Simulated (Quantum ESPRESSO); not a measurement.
## Run report: Co, relaxation of cell and atoms (part 2 of 2)

The same run, continued: Co (P6₃/mmc, 2 atoms in the cell); Kohn-Sham DFT of a periodic cell, LDA, PseudoDojo 0.4.1 SR LDA standard, spin-polarised (Quantum ESPRESSO 7.5); cutoff 1306.15 eV, 12×12×7 k-mesh, fermi-dirac of 0.05 eV, collinear spins. The structure derives from a Materials Project entry.

Geometry of the input (Å; fractional positions):
```
2.4720  0.0000  0.0000
-1.2360  2.1408  0.0000
0.0000  0.0000  4.0211
Co 0.6667  0.3333  0.7500
Co 0.3333  0.6667  0.2500
```

### Output, continued
```
     total energy              =    -611.32441701 Ry
     estimated scf accuracy    <       0.00002642 Ry

     total magnetization       =     3.06 Bohr mag/cell
     absolute magnetization    =     3.25 Bohr mag/cell

     iteration #  5     ecut=    96.00 Ry     beta= 0.30
     Davidson diagonalization with overlap
     ethr =  7.77E-08,  avg # of iterations =  2.2

     total energy              =    -611.32442918 Ry
     estimated scf accuracy    <       0.00000517 Ry

     total magnetization       =     3.05 Bohr mag/cell
     absolute magnetization    =     3.26 Bohr mag/cell

     iteration #  6     ecut=    96.00 Ry     beta= 0.30
     Davidson diagonalization with overlap
     ethr =  1.52E-08,  avg # of iterations =  1.5

     total energy              =    -611.32443162 Ry
     estimated scf accuracy    <       0.00000069 Ry

     total magnetization       =     3.05 Bohr mag/cell
     absolute magnetization    =     3.26 Bohr mag/cell

     iteration #  7     ecut=    96.00 Ry     beta= 0.30
     Davidson diagonalization with overlap
     ethr =  2.03E-09,  avg # of iterations =  1.9

     total energy              =    -611.32443215 Ry
     estimated scf accuracy    <       0.00000011 Ry

     total magnetization       =     3.05 Bohr mag/cell
     absolute magnetization    =     3.26 Bohr mag/cell

     iteration #  8     ecut=    96.00 Ry     beta= 0.30
     Davidson diagonalization with overlap
     ethr =  3.28E-10,  avg # of iterations =  1.0

     total energy              =    -611.32443216 Ry
     estimated scf accuracy    <       0.00000007 Ry

     total magnetization       =     3.05 Bohr mag/cell
     absolute magnetization    =     3.26 Bohr mag/cell

     iteration #  9     ecut=    96.00 Ry     beta= 0.30
     Davidson diagonalization with overlap
     ethr =  2.09E-10,  avg # of iterations =  1.0

     total energy              =    -611.32443217 Ry
     estimated scf accuracy    <          3.4E-09 Ry

     total magnetization       =     3.05 Bohr mag/cell
     absolute magnetization    =     3.26 Bohr mag/cell

     iteration # 10     ecut=    96.00 Ry     beta= 0.30
     Davidson diagonalization with overlap
     ethr =  9.96E-12,  avg # of iterations =  1.5

     total energy              =    -611.32443218 Ry
     estimated scf accuracy    <          6.9E-10 Ry

     total magnetization       =     3.05 Bohr mag/cell
     absolute magnetization    =     3.26 Bohr mag/cell

[... 41 further cycles ...]
     iteration #  2     ecut=    96.00 Ry     beta= 0.30
     Davidson diagonalization with overlap
     ethr =  1.05E-04,  avg # of iterations =  1.0

     total energy              =    -611.32666736 Ry
     estimated scf accuracy    <       0.00816119 Ry

     total magnetization       =     2.92 Bohr mag/cell
     absolute magnetization    =     2.99 Bohr mag/cell

     iteration #  3     ecut=    96.00 Ry     beta= 0.30
     Davidson diagonalization with overlap
     ethr =  2.40E-05,  avg # of iterations =  1.0

     total energy              =    -611.32879176 Ry
     estimated scf accuracy    <       0.00367289 Ry

     total magnetization       =     2.93 Bohr mag/cell
     absolute magnetization    =     3.03 Bohr mag/cell

     iteration #  4     ecut=    96.00 Ry     beta= 0.30
     Davidson diagonalization with overlap
     ethr =  1.08E-05,  avg # of iterations =  1.0

     total energy              =    -611.32925478 Ry
     estimated scf accuracy    <       0.00013617 Ry

     total magnetization       =     2.95 Bohr mag/cell
     absolute magnetization    =     3.11 Bohr mag/cell

     iteration #  5     ecut=    96.00 Ry     beta= 0.30
     Davidson diagonalization with overlap
     ethr =  4.00E-07,  avg # of iterations =  1.0

     total energy              =    -611.32930366 Ry
     estimated scf accuracy    <       0.00004343 Ry

     total magnetization       =     2.96 Bohr mag/cell
     absolute magnetization    =     3.13 Bohr mag/cell

     iteration #  6     ecut=    96.00 Ry     beta= 0.30
     Davidson diagonalization with overlap
     ethr =  1.28E-07,  avg # of iterations =  1.7

     total energy              =    -611.32932016 Ry
     estimated scf accuracy    <       0.00000318 Ry

     total magnetization       =     2.97 Bohr mag/cell
     absolute magnetization    =     3.15 Bohr mag/cell

     iteration #  7     ecut=    96.00 Ry     beta= 0.30
     Davidson diagonalization with overlap
     ethr =  9.36E-09,  avg # of iterations =  1.5

     total energy              =    -611.32932030 Ry
     estimated scf accuracy    <       0.00000053 Ry

     total magnetization       =     2.97 Bohr mag/cell
     absolute magnetization    =     3.15 Bohr mag/cell

     iteration #  8     ecut=    96.00 Ry     beta= 0.30
     Davidson diagonalization with overlap
     ethr =  1.56E-09,  avg # of iterations =  1.5

     total energy              =    -611.32932044 Ry
     estimated scf accuracy    <       0.00000013 Ry

     total magnetization       =     2.97 Bohr mag/cell
     absolute magnetization    =     3.15 Bohr mag/cell

     iteration #  9     ecut=    96.00 Ry     beta= 0.30
     Davidson diagonalization with overlap
     ethr =  3.83E-10,  avg # of iterations =  1.4

     total energy              =    -611.32932046 Ry
     estimated scf accuracy    <          1.2E-09 Ry

     total magnetization       =     2.97 Bohr mag/cell
     absolute magnetization    =     3.15 Bohr mag/cell

     iteration # 10     ecut=    96.00 Ry     beta= 0.30
     Davidson diagonalization with overlap
     ethr =  3.63E-12,  avg # of iterations =  2.1

     total energy              =    -611.32932046 Ry
     estimated scf accuracy    <          1.1E-09 Ry

     total magnetization       =     2.97 Bohr mag/cell
     absolute magnetization    =     3.15 Bohr mag/cell

     iteration # 11     ecut=    96.00 Ry     beta= 0.30
     Davidson diagonalization with overlap
     ethr =  3.28E-12,  avg # of iterations =  1.5

     Magnetic moment per site  (integrated on atomic sphere of radius R)
     atom   1 (R=0.400)  charge= 15.5125  magn=  1.5285
     atom   2 (R=0.400)  charge= 15.5125  magn=  1.5285

     End of self-consistent calculation

     Number of k-points >= 100: set verbosity='high' to print the bands.

     the Fermi energy is    20.6742 ev

!    total energy              =    -611.32932046 Ry
     estimated scf accuracy    <          3.2E-12 Ry
     smearing contrib. (-TS)   =      -0.00095052 Ry
     internal energy E=F+TS    =    -611.32836995 Ry

     The total energy is F=E-TS. E is the sum of the following terms:
     one-electron contribution =    -233.28055234 Ry
     hartree contribution      =     143.43001327 Ry
     xc contribution           =    -111.26990190 Ry
     ewald contribution        =    -410.20792898 Ry

     total magnetization       =     2.97 Bohr mag/cell
     absolute magnetization    =     3.15 Bohr mag/cell

     convergence has been achieved in  11 iterations

     Forces acting on atoms (cartesian axes, Ry/au):

     atom    1 type  1   force =     0.00000000    0.00000000    0.00000000
     atom    2 type  1   force =    -0.00000000   -0.00000000   -0.00000000

     Total force =     0.000000     Total SCF correction =     0.000000

     Computing stress (Cartesian axis) and pressure

          total   stress  (Ry/bohr**3)                   (kbar)     P=       -0.47
  -0.00000309  -0.00000000  -0.00000000           -0.45       -0.00       -0.00
  -0.00000000  -0.00000309  -0.00000000           -0.00       -0.45       -0.00
  -0.00000000  -0.00000000  -0.00000337           -0.00       -0.00       -0.50

=------------------------------------------------------------------------------=
   JOB DONE.
=------------------------------------------------------------------------------=
```

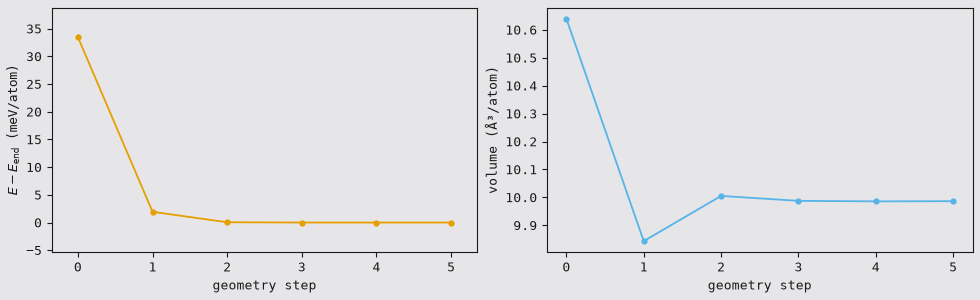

Figure 1. Progress of the relaxation, step by step (steps are counted from 0).

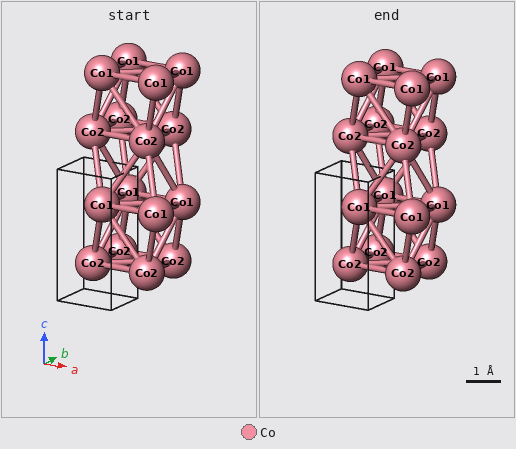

Figure 2. Before (left) and after (right) the relaxation, at one scale (ball-and-stick view of the cell of the calculation, repeated 2 × 2 × 2, seen slightly off an axis). No atom moves by more than 0.005 Å relative to the cell. Cell: a = b 2.472 → 2.427 Å (−1.8 %), c 4.021 → 3.916 Å (−2.6 %). Volume −6.1 %. Among the contacts that change: Co1–Co2 2.466 → 2.408 Å, Co1–Co1 2.472 → 2.427 Å. The space group stays P6_3/mmc (No. 194). The energy falls by 33.5 meV per atom in 5 geometry steps. All forces vanish by symmetry, so only the cell relaxes. (Atoms are counted from 1 in the order of the input.)

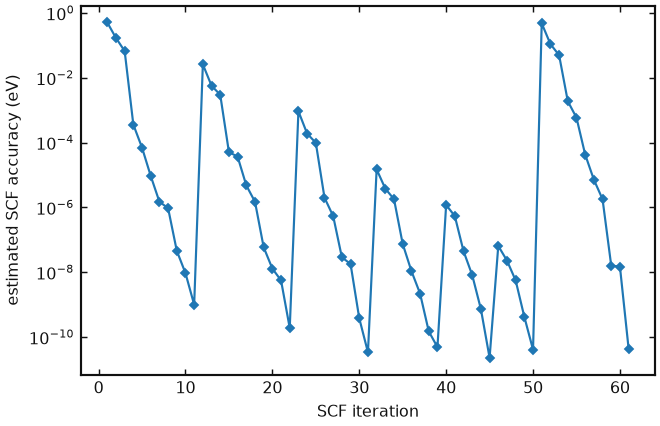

Figure 3. Convergence of the self-consistent field: estimated SCF accuracy against the iteration. The field takes 61 iterations in all.

Run time: the LDA cell relaxation behind this (2 atoms in its input) needed 10 min (wall time) on one thread of Arm Neoverse V2. The command was `OMP_NUM_THREADS=1 pw.x -in pw.in > pw.out`. The host was shared with other jobs, which can slow a run.
